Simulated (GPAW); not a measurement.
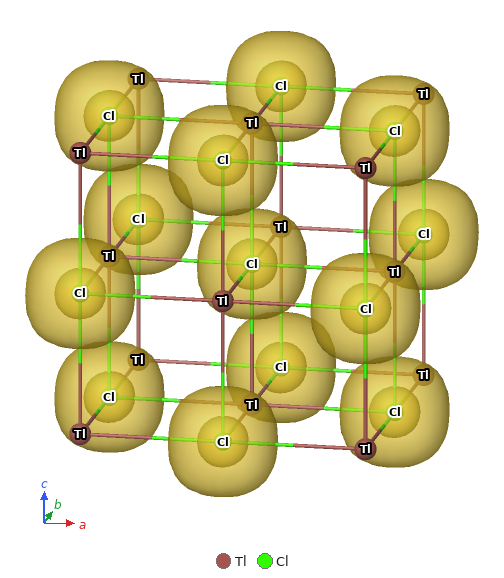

*TlCl. Isosurface of the electron localisation function at 0.65 (yellow), seen slightly off an axis. Only the valence region is drawn (cores and ρ < 0.01 e/Å³ removed). Sticks mark near contacts.*

Space group Fm-3m; a structure from a database of computed crystals, not necessarily the ambient phase.

All numbers below come from Kohn-Sham DFT of a periodic cell, AM05, PAW data sets made by gpaw-setup for the functional (GPAW).

Core electrons are frozen (PAW), and the valence fields are smoothed inside the atomic spheres.

Question: Describe the localisation domains.

Answer: The surface consists of four regions wrapped around Cl (the valence shell of each), counted in one cell of 8 atoms. Any copies at cell faces, edges or corners count once.

Values along the shortest contacts:
Tl–Cl (3.22 Å): the ELF peaks at about 0.85 in the valence shell of Cl, 0.8 Å from its nucleus, and drops to about 0.10 between the two atoms; no localised pair shows between them.

The GPAW run behind this (2 atoms in its input) needed 14 s of wall time on one thread of Arm Neoverse V2. The host was shared with other jobs, which can slow a run.
